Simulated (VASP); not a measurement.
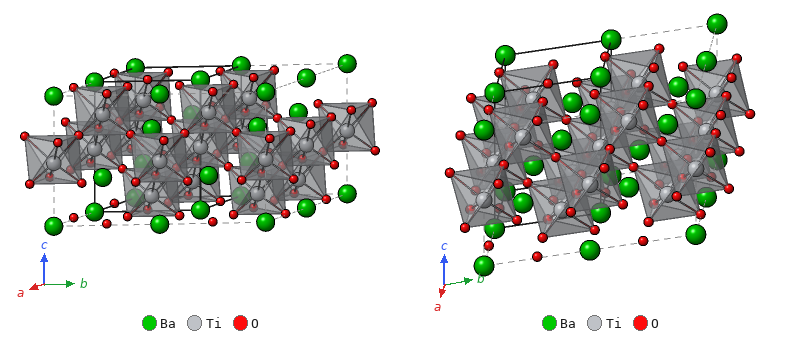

Polyhedra are drawn about Ti (bonds: O–Ti below 2.4 Å); other atoms are plain spheres. Two views of the same piece.

BaTiO₃ (space group R3m, No. 160): an entry of the Crystallography Open Database, as set up for an electronic-structure calculation.

**What figure surrounds each Ti atom, and what does it share with the other drawn polyhedra?**

Ti: TiO6 octahedron, sharing corners with six neighbours.

**What is the connectivity of the polyhedra: isolated, groups, chains, layers or framework?**

They form a three-dimensional framework of corner-sharing octahedra.

**How far apart are the centres of linked polyhedra?**

Centre to centre across a shared corner: 4.00 Å.

Timing: the PBEsol single point behind this (5 atoms in its input) took 68 s of wall time on 2 MPI ranks of Intel Xeon Platinum 8375C (Ice Lake). Launch command: `mpirun -np 2 vasp_std > vasp.out`. The host was shared with other jobs.
